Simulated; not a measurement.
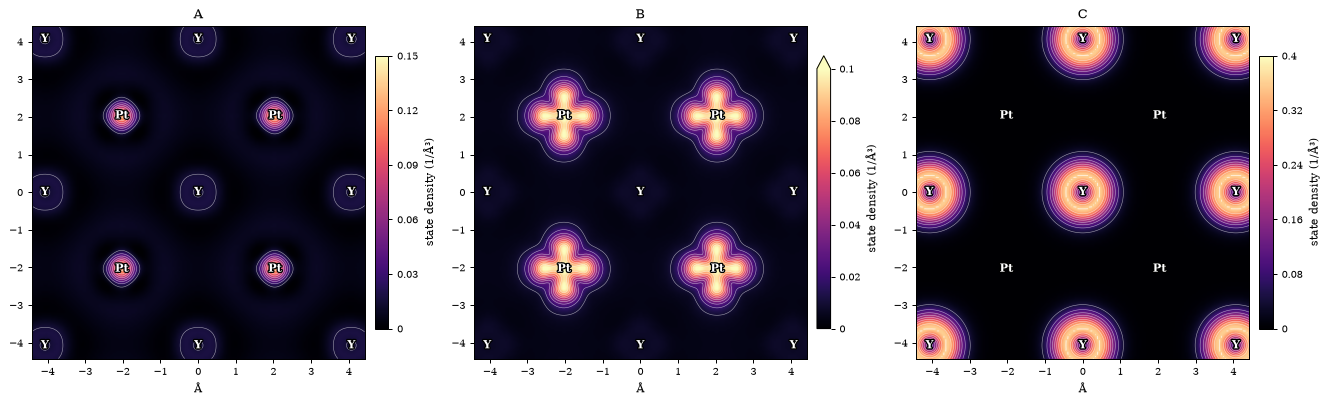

YPt$_{3}$: densities of the states in three energy windows, on the (010) plane of the conventional cell.

Space group Pm-3m; the calculation finds a residual pressure of about 8 GPa at this fixed cell. Spin-orbit coupling, left out here, splits and shifts the levels of such heavy elements, by tenths of an eV up to several eV.

The calculation used an electronic-structure code, DFT PBE, scalar-relativistic, plane waves, PAW.

In a PAW calculation such maps are meaningful between the atoms, not at the nuclei.

```
CELL_PARAMETERS angstrom
4.06900 0.00000 0.00000
0.00000 4.06900 0.00000
0.00000 0.00000 4.06900
ATOMIC_POSITIONS crystal
Y 0.00000 0.00000 0.00000
Pt 0.00000 0.50000 0.50000
Pt 0.50000 0.00000 0.50000
Pt 0.50000 0.50000 0.00000
```

Q: The windows, about the Fermi level, are −21.66 to −21.41 eV, −8.4 to −5.6 eV and −1.2 to 0.0 eV. Which panel shows which?

A: Panel A: −8.4 to −5.6 eV, the lower third of the occupied valence band, mainly Pt 6s (50 %), Pt 5d (30 %) and Y 4d (10 %).
Panel B: −1.2 to 0.0 eV, the filled states just under the Fermi level, mainly Pt 5d (80 %) and Y 4d (10 %).
Panel C: −21.66 to −21.41 eV, a separate group of bands (semicore or deep states), mainly Y 4p (over 95 %).
The characters are Löwdin shares on a minimal set of atomic orbitals.

Of two timed runs behind this (inputs of 4 atoms), the shorter took 7.8 s of wall time and the longer 33 s, on one thread of Arm Neoverse N1. Launch command: `dft run input.yaml --threads 1 --pin off --max-ram 2560MiB --backend cpu --events-out ev --progress --plain --runs-dir out`. The hosts were shared with other jobs. The program was a development build.
